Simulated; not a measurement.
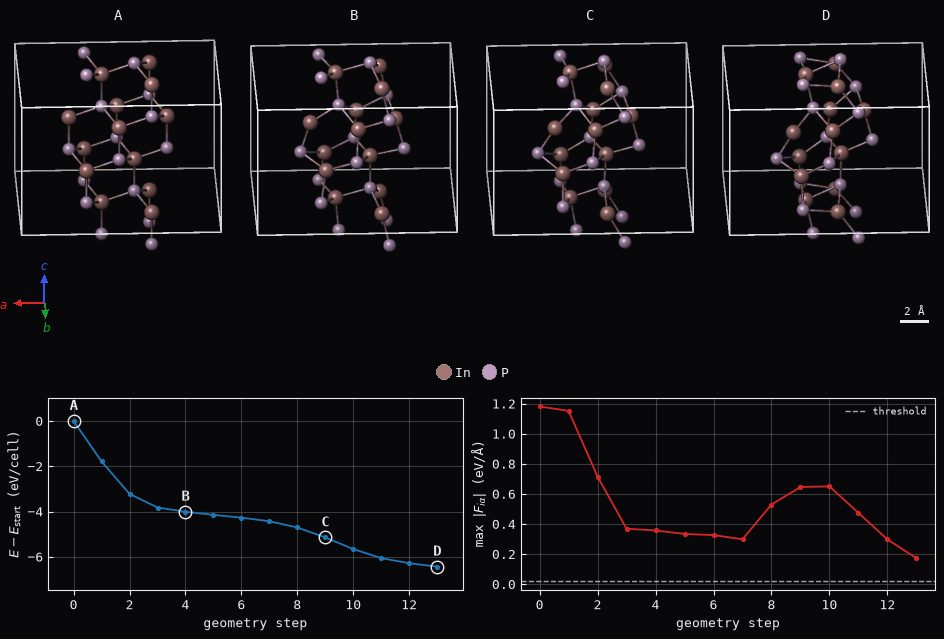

Frames of a relaxation of a wire of composition InP, marked on the history of the run. A ball-and-stick model of the cell of the calculation, with the vacuum cut short, seen from a free direction.

Case: wire along [1 1 1], 20 atoms a period.

These are results of DFT PBEsol, scalar-relativistic, plane waves, PAW, not measurements. Settings: plane-wave cutoff 420 eV; k-point mesh 1 × 1 × 4; occupations gaussian; smearing width 0.05 eV; collinear spin; cell relaxed at fixed a, b, alpha, beta, gamma; force threshold 0.02 eV/Å; at most 45 steps.

Q: What happens along the run?

A: The run was cut off at its time limit before it had confirmed the relaxation, so the last structure need not be the relaxed one. Over 13 geometry steps the energy falls by 6.435 eV per cell of the calculation. The largest force component goes from 1.2 to 0.17 eV/Å. An In atom moves most relative to the centre of the atoms: 1.63 Å. By element the largest moves are In 1.63 Å, P 0.86 Å. Along the periodic axis the drawn cell goes c 10.181 → 9.993 Å (−1.8 %). Among the contacts that change: In–P 4.874 → 2.627 Å, In–P 2.545 → 2.804 Å, In–P 2.545 → 2.720 Å, In–P 2.545 → 2.411 Å. New bonds form, among them: In–P (4.87 → 2.63 Å). Bond angles that change, for instance: P–In–P 109.5° → 173.8°, P–In–P 109.5° → 162.3°, In–P–In 109.5° → 72.6°. The program noted that the starting moments weren't kept. Cost: 24 min on 4 threads of Arm Neoverse V2, on a shared host, peak memory 4.3 GiB. From step 0 to 4: an In atom moves most (0.55 Å), energy −4.008 eV per cell of the calculation. From step 4 to 9: In atoms move most (0.79 Å), energy −1.137 eV per cell of the calculation. From step 9 to 13: In and P atoms move most (0.49 Å), energy −1.290 eV per cell of the calculation.

```csv
step,"E − E(0), meV/atom","largest force component, eV/Å"
0,0.00,1.1817
1,-89.33,1.1524
2,-160.96,0.7146
3,-191.03,0.3693
4,-200.39,0.3575
5,-207.35,0.3345
6,-213.44,0.3265
7,-221.41,0.2992
8,-235.16,0.5300
9,-257.25,0.6465
10,-282.89,0.6504
11,-302.96,0.4744
12,-314.07,0.2979
13,-321.76,0.1729
```
